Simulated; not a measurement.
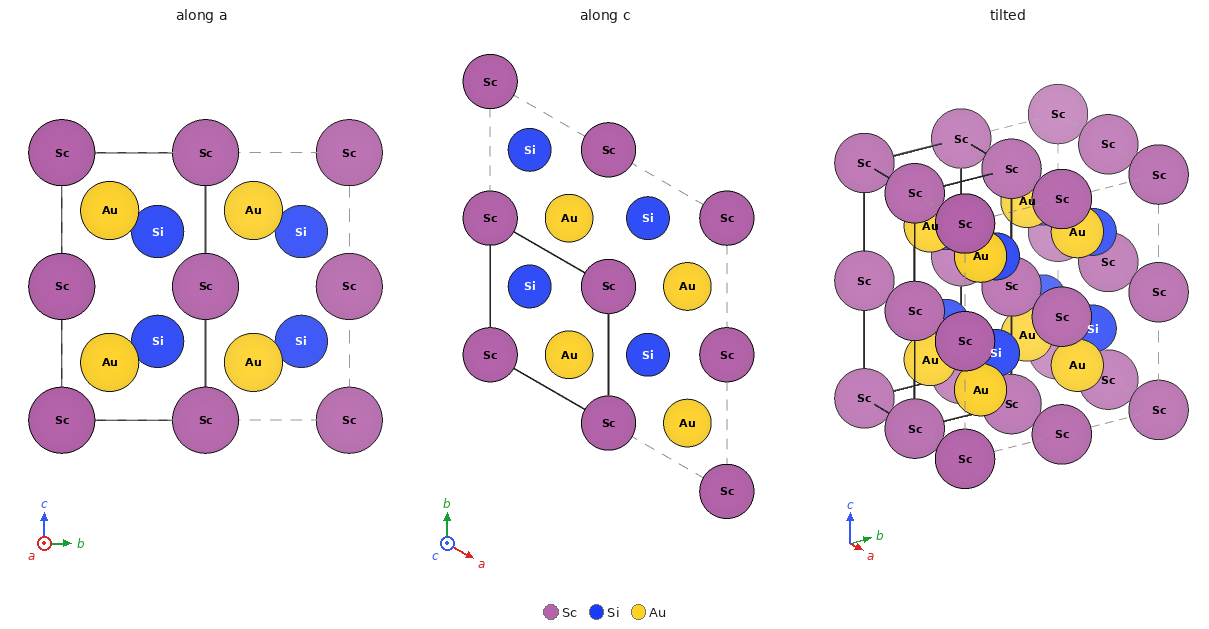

The structure above is drawn in spheres-only style and viewed along the a axis, along the c axis and slightly off an axis. A 2×2×1 array of cells is drawn; the conventional unit cell has the solid edges.

Its composition is ScSiAu. The structure has P-6m2 (No. 187) symmetry and a primitive hexagonal lattice. Content of the cell: 2 Sc, 2 Si, 2 Au (Z = 2). About every Sc there are six Si and six Au. The neighbours of Si are six Sc and three Au. Not all metal-metal contacts are counted.

Starting structure: a structure as deposited in the Crystallography Open Database. Atoms and cell were optimised with DFT PBE, scalar-relativistic, plane waves, PAW.

Timing: the PBE cell relaxation behind this (6 atoms in its input) needed 3.2 min on one thread (processor not recorded). The program was a development build.
